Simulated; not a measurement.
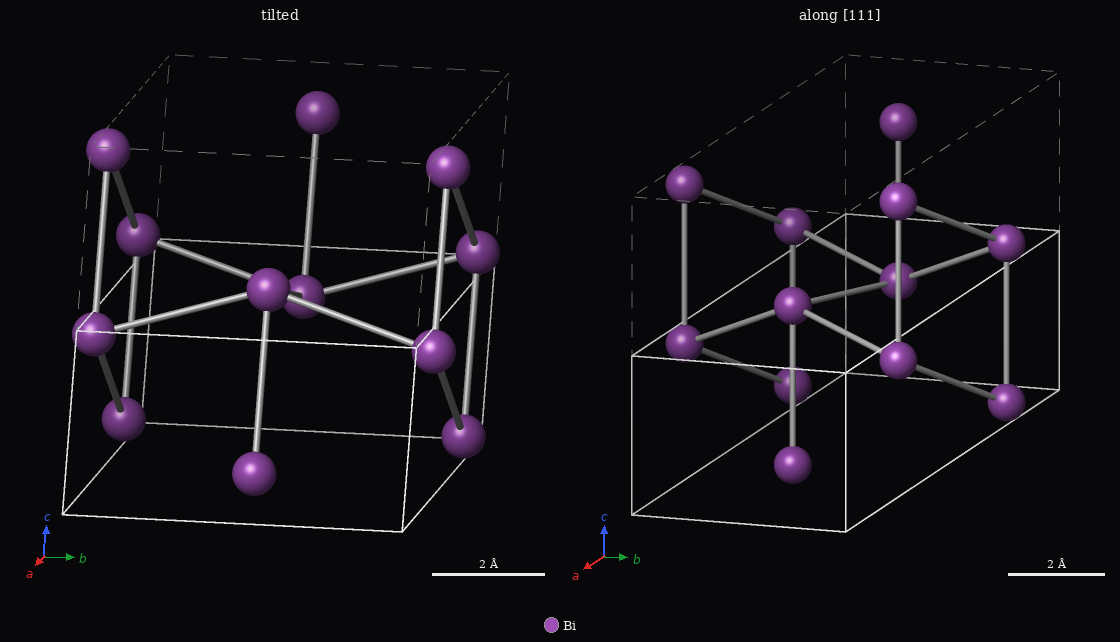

Ball-and-stick model, viewed slightly off an axis and along [111]. The conventional unit cell (solid box) is repeated to 1×1×2 cells.

The element is bismuth. Space group: C2/m (No. 12). Lattice: base-centred monoclinic. The cell holds four atoms. The Bi atoms are each bonded to six Bi at about 3.2 to 3.4 Å. The bonds build a three-dimensional framework.

Origin of the cell: a structure listed in the Materials Project. The cell was then strained or its atoms displaced on purpose. The program was used for an electronic-structure calculation on it.

Timing: the run behind this (2 atoms in its input) needed 48 s of wall time on one thread (processor not recorded). The program was a development build.
